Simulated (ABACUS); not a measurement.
**Single-point calculation of NdTe (part 2 of 2)**

Continued. System: NdTe (2 atoms in the cell). Method: Kohn-Sham DFT of a periodic cell, PBE, PseudoDojo NC SR 0.4.1 PBE standard, lanthanides 3+ (f in core), spin-polarised (ABACUS 3.10.1); cutoff 1129.27 eV, 7×7×7 k-mesh, fermi-dirac of 0.05 eV, collinear spins. The structure derives from an entry of the Crystallography Open Database.

Geometry of the input (Å; fractional positions):
```
0.0000  3.1310  3.1310
3.1310  0.0000  3.1310
3.1310  3.1310  0.0000
Nd 0.0000  0.0000  0.0000
Te 0.5000  0.5000  0.5000
```

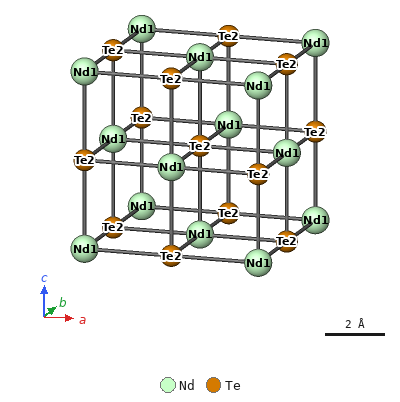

Fig. 1: The input geometry (ball-and-stick view of the cell 4 times as large as that of the calculation, set on its symmetry axes, seen slightly off an axis; atoms are numbered from 1 in the order of the input).

**What the program printed, continued**
```
 Notice: Threshold on eigenvalues was too large.
 hsover_error=0.27 > DRHO=0.0245846
 Origin diag ethr = 0.01
 New diag ethr = 9.1054e-05
          total magnetism (Bohr mag/cell) = 0.218395
       absolute magnetism (Bohr mag/cell) = 0.218578
                        nelec for spin up = 13.6092
                      nelec for spin down = 13.3908

 Density error is 0.0244511586448
                          Error Threshold = 9.1053952066e-05
----------------------------------------------------------
     Energy           Rydberg                 eV
----------------------------------------------------------
 E_KohnSham     -286.3597595082      -3896.1244072212
 E_Harris       -286.2646256329      -3894.8300444449
 E_Fermi        0.9150030026         12.4492545219
----------------------------------------------------------

 PW ALGORITHM --------------- ION=   1  ELEC=   2--------------------------------
          total magnetism (Bohr mag/cell) = -0.0365254264218
       absolute magnetism (Bohr mag/cell) = 0.0448931602986
                        nelec for spin up = 13.4817372868
                      nelec for spin down = 13.5182627132

 Density error is 0.00757345352545
                          Error Threshold = 9.05598468327e-05
----------------------------------------------------------
     Energy           Rydberg                 eV
----------------------------------------------------------
 E_KohnSham     -286.3670362564      -3896.2234124590
 E_Harris       -286.3622028509      -3896.1576506037
 E_Fermi        0.9153717129         12.4542710841
----------------------------------------------------------

 PW ALGORITHM --------------- ION=   1  ELEC=   3--------------------------------
          total magnetism (Bohr mag/cell) = 0.00257366054454
       absolute magnetism (Bohr mag/cell) = 0.0077979666141
                        nelec for spin up = 13.5012868303
                      nelec for spin down = 13.4987131697

 Density error is 0.00134867213263
                          Error Threshold = 2.8049827872e-05
----------------------------------------------------------
     Energy           Rydberg                 eV
----------------------------------------------------------
 E_KohnSham     -286.3672911237      -3896.2268801078
 E_Harris       -286.3686170296      -3896.2449199818
 E_Fermi        0.9153563873         12.4540625676
----------------------------------------------------------

 PW ALGORITHM --------------- ION=   1  ELEC=   4--------------------------------
          total magnetism (Bohr mag/cell) = 0.00441215433187
       absolute magnetism (Bohr mag/cell) = 0.00610728646371
                        nelec for spin up = 13.5022060772
                      nelec for spin down = 13.4977939228

 Density error is 9.05673672952e-05
                          Error Threshold = 4.99508197271e-06
----------------------------------------------------------
     Energy           Rydberg                 eV
----------------------------------------------------------
 E_KohnSham     -286.3674655675      -3896.2292535369
 E_Harris       -286.3521473474      -3896.0208384604
 E_Fermi        0.9158317443         12.4605301312
----------------------------------------------------------

 PW ALGORITHM --------------- ION=   1  ELEC=   5--------------------------------
          total magnetism (Bohr mag/cell) = -0.00187348019278
       absolute magnetism (Bohr mag/cell) = 0.0023165768643
                        nelec for spin up = 13.4990632599
                      nelec for spin down = 13.5009367401

 Density error is 2.69851758151e-05
                          Error Threshold = 3.35434693686e-07
----------------------------------------------------------
     Energy           Rydberg                 eV
----------------------------------------------------------
 E_KohnSham     -286.3674795715      -3896.2294440707
 E_Harris       -286.3556781747      -3896.0688778297
 E_Fermi        0.9163283166         12.4672863441
----------------------------------------------------------

 PW ALGORITHM --------------- ION=   1  ELEC=   6--------------------------------
          total magnetism (Bohr mag/cell) = 0.000654763327009
       absolute magnetism (Bohr mag/cell) = 0.00124403741837
                        nelec for spin up = 13.5003273817
                      nelec for spin down = 13.4996726183

 Density error is 2.3153307852e-06
                          Error Threshold = 9.99450956114e-08
----------------------------------------------------------
     Energy           Rydberg                 eV
----------------------------------------------------------
 E_KohnSham     -286.3674849775      -3896.2295176239
 E_Harris       -286.3613473140      -3896.1460104277
 E_Fermi        0.9169077295         12.4751696608
----------------------------------------------------------

 PW ALGORITHM --------------- ION=   1  ELEC=   7--------------------------------
          total magnetism (Bohr mag/cell) = 1.9389885632e-05
       absolute magnetism (Bohr mag/cell) = 0.000330818855622
                        nelec for spin up = 13.5000096949
                      nelec for spin down = 13.4999903051

 Density error is 1.46101482447e-07
                          Error Threshold = 8.57529920443e-09
----------------------------------------------------------
     Energy           Rydberg                 eV
----------------------------------------------------------
 E_KohnSham     -286.3674855835      -3896.2295258689
 E_Harris       -286.3655255258      -3896.2028579155
 E_Fermi        0.9168344982         12.4741732979
----------------------------------------------------------

 PW ALGORITHM --------------- ION=   1  ELEC=   8--------------------------------
          total magnetism (Bohr mag/cell) = -9.15779490241e-05
       absolute magnetism (Bohr mag/cell) = 0.00018939285511
                        nelec for spin up = 13.499954211
                      nelec for spin down = 13.500045789

 Density error is 3.47999634184e-08
                          Error Threshold = 5.41116601654e-10
----------------------------------------------------------
     Energy           Rydberg                 eV
----------------------------------------------------------
 E_KohnSham     -286.3674856555      -3896.2295268475
 E_Harris       -286.3677798303      -3896.2335293020
 E_Fermi        0.9168344382         12.4741724821
----------------------------------------------------------

 PW ALGORITHM --------------- ION=   1  ELEC=   9--------------------------------
          total magnetism (Bohr mag/cell) = 5.86285320752e-05
       absolute magnetism (Bohr mag/cell) = 7.9055427962e-05
                        nelec for spin up = 13.5000293143
                      nelec for spin down = 13.4999706857

 Density error is 9.20929039318e-09
                          Error Threshold = 1.28888753402e-10
----------------------------------------------------------
     Energy           Rydberg                 eV
----------------------------------------------------------
 E_KohnSham     -286.3674856739      -3896.2295270987
 E_KS(sigma->0) -286.3671419900      -3896.2248510386
 E_Harris       -286.3677116809      -3896.2326020809
 E_band         -21.2852577650       -289.6007890027
 E_one_elec     -101.7965509367      -1385.0131294858
 E_Hartree      62.0156624800        843.7663749723
 E_xc           -68.1023482896       -926.5799839196
 E_Ewald        -178.4835615597      -2428.3934365454
 E_entropy(-TS) -0.0006873679        -0.0093521203
 E_descf        0.0000000000         0.0000000000
 E_exx          0.0000000000         0.0000000000
 E_Fermi        0.9168466500         12.4743386329
----------------------------------------------------------

 charge density convergence is achieved
 final etot is -3896.2295271 eV
 EFERMI = 12.474338633 eV

 STATE ENERGY(eV) AND OCCUPATIONS    NSPIN == 2
SPIN UP :
 1/5 kpoint (Cartesian) = 0.0000 0.0000 0.0000 (5209 pws)
       1       -26.5513     0.00291545
       2       -25.3145     0.00291545
       3       -25.3145     0.00291545
       4       -25.2870     0.00291545
       5       -25.2870     0.00291545
       6       -25.2870     0.00291545
       7       -7.62182     0.00291545
       8       -7.62182     0.00291545
       9       -7.62182     0.00291545
      10      -0.382011     0.00291545
      11        10.3252     0.00291545
      12        10.3252     0.00291545
      13        12.1187     0.00291308
      14        12.1187     0.00291308
      15        12.1187     0.00291308
      16        12.7538    1.08556e-05
      17        12.7538    1.08556e-05
      18        13.9672    3.14390e-16

 2/5 kpoint (Cartesian) = 0.022813 0.022813 0.022813 (5258 pws)
       1       -26.5489      0.0233236
       2       -25.3146      0.0233236
       3       -25.3146      0.0233236
       4       -25.2869      0.0233236
       5       -25.2869      0.0233236
       6       -25.2869      0.0233236
       7       -7.68259      0.0233236
       8       -7.62330      0.0233236
       9       -7.62330      0.0233236
      10      -0.188807      0.0233236
      11        9.20675      0.0233236
      12        9.64902      0.0233236
      13        9.64902      0.0233236
      14        12.4127      0.0180585
      15        12.4365      0.0158783
      16        12.4365      0.0158783
      17        13.7608    1.56358e-13
      18        13.7608    1.56358e-13

 3/5 kpoint (Cartesian) = 0.045627 0.045627 0.045627 (5300 pws)
       1       -26.5435      0.0233236
       2       -25.3147      0.0233236
       3       -25.3147      0.0233236
       4       -25.2868      0.0233236
       5       -25.2865      0.0233236
       6       -25.2865      0.0233236
       7       -7.81293      0.0233236
       8       -7.62658      0.0233236
       9       -7.62658      0.0233236
      10       0.276454      0.0233236
      11        7.68566      0.0233236
      12        8.79028      0.0233236
      13        8.79028      0.0233236
      14        12.8652    9.39568e-06
      15        13.1987    1.19202e-08
      16        13.1987    1.19202e-08
      17        15.6723    3.89378e-30
      18        15.6723    3.89378e-30

 4/5 kpoint (Cartesian) = 0.068440 0.068440 0.068440 (5294 pws)
       1       -26.5391      0.0233236
       2       -25.3149      0.0233236
       3       -25.3149      0.0233236
       4       -25.2867      0.0233236
       5       -25.2863      0.0233236
       6       -25.2863      0.0233236
       7       -7.91196      0.0233236
       8       -7.62917      0.0233236
       9       -7.62917      0.0233236
      10       0.697799      0.0233236
      11        6.72778      0.0233236
      12        8.31642      0.0233236
      13        8.31642      0.0233236
      14        13.7992    7.24421e-14
      15        14.1227    1.12330e-16
      16        14.1227    1.12330e-16
      17        15.2764    1.07030e-26
      18        17.4131    2.95439e-45

 5/5 kpoint (Cartesian) = 0.0000 0.0000 0.045627 (5269 pws)
       1       -26.5486      0.0174927
       2       -25.3144      0.0174927
       3       -25.3142      0.0174927
       4       -25.2871      0.0174927
       5       -25.2867      0.0174927
       6       -25.2867      0.0174927
       7       -7.67370      0.0174927
       8       -7.63732      0.0174927
       9       -7.63732      0.0174927
      10      -0.149832      0.0174927
      11        8.66967      0.0174927
      12        9.90751      0.0174927
      13        9.90751      0.0174927
      14        11.6951      0.0174927
      15        12.9123    2.74711e-06
      16        13.0835    8.94383e-08
      17        13.0835    8.94383e-08
      18        13.6217    1.89363e-12

SPIN DOWN :
 1/5 kpoint (Cartesian) = 0.0000 0.0000 0.0000 (5209 pws)
       1       -26.5512     0.00291545
       2       -25.3145     0.00291545
       3       -25.3145     0.00291545
       4       -25.2870     0.00291545
       5       -25.2870     0.00291545
       6       -25.2870     0.00291545
       7       -7.62165     0.00291545
       8       -7.62165     0.00291545
       9       -7.62165     0.00291545
      10      -0.381812     0.00291545
      11        10.3255     0.00291545
      12        10.3255     0.00291545
      13        12.1188     0.00291307
      14        12.1188     0.00291307
      15        12.1188     0.00291307
      16        12.7540    1.08079e-05
      17        12.7540    1.08079e-05
      18        13.9673    3.14212e-16

[... levels at 4 further k points ...]

------------------------------------------------------------------------------------------
 TOTAL-FORCE (eV/Angstrom)
------------------------------------------------------------------------------------------
                       Nd1         0.0000000000         0.0000000000         0.0000000000
                       Te1         0.0000000000         0.0000000000         0.0000000000
------------------------------------------------------------------------------------------

----------------------------------------------------------------
 TOTAL-STRESS (KBAR)
----------------------------------------------------------------
        27.9572490396        -0.0000000000        -0.0000000000
        -0.0000000000        27.9572490396         0.0000000000
        -0.0000000000         0.0000000000        27.9572490396
----------------------------------------------------------------
 TOTAL-PRESSURE: 27.957249 KBAR

 --------------------------------------------
 !FINAL_ETOT_IS -3896.2295270987460754 eV
 --------------------------------------------
```

Run time: the PBE single point behind this (2 atoms in its input) took 23 s on 4 MPI ranks of Intel Xeon Platinum 8375C (Ice Lake). Launch command: `OMP_NUM_THREADS=1 mpirun -np 4 abacus > log`. The host was shared with other jobs.
